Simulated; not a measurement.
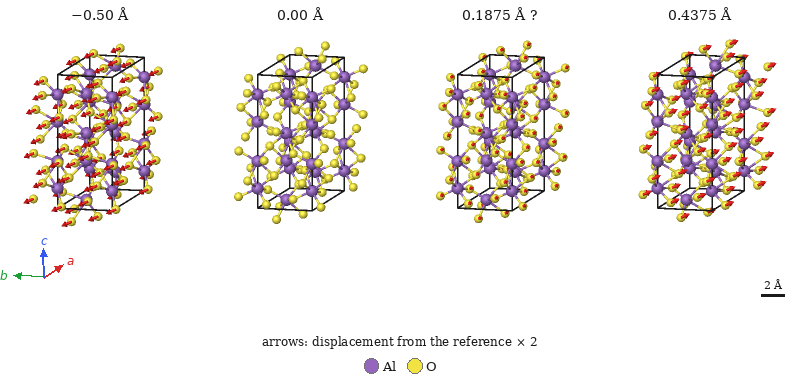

A crystal of Al₂O₃ (R-3c): the whole O sublattice is shifted rigidly, towards the nearest copy of atom 3 (Al) at 1.874 Å, all else fixed. Style: ball-and-stick. Shown: the conventional cell (3 times the calculation's cell), repeated 1 × 1 × 1 with one cell outlined, from a free direction. Red arrows: displacements from the reference. Lengths and directions refer to the drawn axes.

Computed with DFT PBE, scalar-relativistic, plane waves, PAW. Settings: plane-wave cutoff 420 eV; k-point mesh 6 × 6 × 6; occupations gaussian; smearing width 0.05 eV; no spin polarisation. Energies (free energies at the smearing named) are counted from the relaxed crystal.

```json
{"displacement (Å)": "−0.5000", "ΔE (eV/cell)": "7.87"}
{"displacement (Å)": "−0.2500", "ΔE (eV/cell)": "1.48"}
{"displacement (Å)": "0.0000", "ΔE (eV/cell)": "0.00"}
{"displacement (Å)": "0.0625", "ΔE (eV/cell)": "0.08"}
{"displacement (Å)": "0.1250", "ΔE (eV/cell)": "0.34"}
{"displacement (Å)": "0.1875", "ΔE (eV/cell)": "?"}
{"displacement (Å)": "0.3125", "ΔE (eV/cell)": "2.43"}
{"displacement (Å)": "0.3750", "ΔE (eV/cell)": "3.74"}
{"displacement (Å)": "0.4375", "ΔE (eV/cell)": "5.51"}
```

Q: Fill in the missing row.

A: A straight line between the two neighbours gives 1.04 eV/cell. A cubic through the four nearest rows (0.0625, 0.1250, 0.3125, 0.3750) gives, with Lagrange weights, (−0.3000)(0.08) + (1.0000)(0.34) + (0.5000)(2.43) + (−0.2000)(3.74) = 0.78 eV/cell. The calculation gives 0.80 eV/cell, so the cubic is 0.02 eV/cell too low and the straight line 0.24 eV/cell too high, as the curve bends upwards here.

The whole profile:

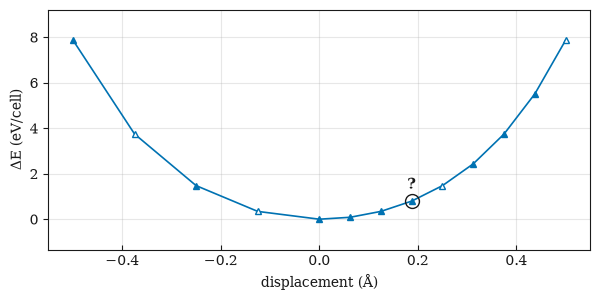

Time and hardware: 9 of the runs behind this (PBE single point; inputs of 10 atoms) needed 2.5 to 9.2 s of wall time each (median 7.1 s), on 2 threads of Arm Neoverse V2 or Intel Xeon 6975P-C (Granite Rapids). Launch command: `dft run input.yaml --threads 2 --pin off --max-ram 5120MiB --backend cpu --events-out ev --progress --plain --runs-dir out`. The hosts were shared with other jobs. The program was a development build.
